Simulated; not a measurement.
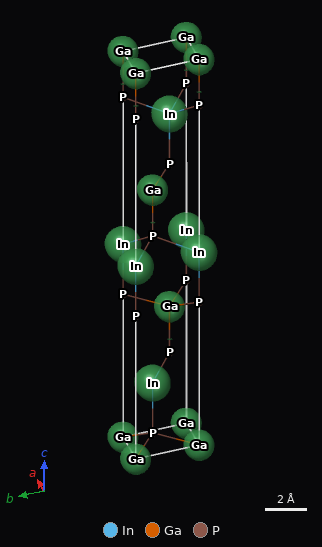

The picture shows: InGaP2. Isosurface of the valence charge density (pseudo) at 0.8 e/Å³ (green), seen at an oblique angle. Sticks mark near contacts.

Space group R3m; a structure from a database of computed crystals, not necessarily the ambient phase.

Method: Kohn-Sham DFT of a periodic cell, PBEsol, built-in PAW.

In a PAW calculation such maps are meaningful between the atoms, not at the nuclei.

The calculation's input:

```
crystal:
  lattice:
    - [2.0273717651, 1.1705036343, 6.6343427726]
    - [-2.0273717651, 1.1705036343, 6.6343427726]
    - [0.0, -2.3410072687, 6.6343427726]
  atoms:
    - { symbol: In, position: [0.499753, 0.499753, 0.499753] }
    - { symbol: Ga, position: [0.999781, 0.999781, 0.999781] }
    - { symbol: P, position: [0.370042, 0.370042, 0.370042] }
    - { symbol: P, position: [0.880425, 0.880425, 0.880425] }
hamiltonian:
  xc: pbesol
  pseudopotentials: { kind: paw }
kpoints:
  mp_grid: { grid: [8, 8, 8] }
scf:
  occupations: { method: fermi_dirac, width: 0.05 }
output:
  forces: true
  stress: true
  eigenvalues: true
  write_density: true
  write_potential: true
  elf: true
  volumetric_format: npy
relax:
  f_tol: 0.01
  max_steps: 40
  cell: { stress_tol: 0.05 }
```

Run with:

```sh
dft run input.yaml --threads 2 --pin off --max-ram 5632MiB --backend cpu --events-out ev --progress --plain --runs-dir out
```

Below, planes, directions and counts refer to the conventional cell (a = 4.00 Å, b = 4.00 Å, c = 19.68 Å, α = 90.00°, β = 90.00°, γ = 120.00°).

The fields are those of the run's last geometry, not of the input's.

What does this surface tell about the bonding?

Answer. At this value the density breaks into separate islands; it holds about 50 % of the electrons treated as valence (semicore included). It bridges none of the near contacts. It is pinched off along the sampled Ga–P (2.35 Å), In–P (2.49 Å), Ga–P (2.42 Å) and In–P (2.54 Å) contacts. On the grid the lowest density along these lines, outside the cores, is 0.53 e/Å³ (Ga–P, 2.35 Å), 0.48 e/Å³ (In–P, 2.49 Å), 0.48 e/Å³ (Ga–P, 2.42 Å) and 0.45 e/Å³ (In–P, 2.54 Å).

Does the calculation give a band gap?

Answer. It is gapped, with a Kohn–Sham gap of 0.66 eV on the k-point mesh, an upper bound to the gap of this method.

The PBEsol cell relaxation behind this (4 atoms in its input) took 37 s on 2 threads of Intel Xeon Platinum 8259CL (Skylake/Cascade Lake), with a peak memory of 0.53 GiB. The host was shared, and the program was a development build.
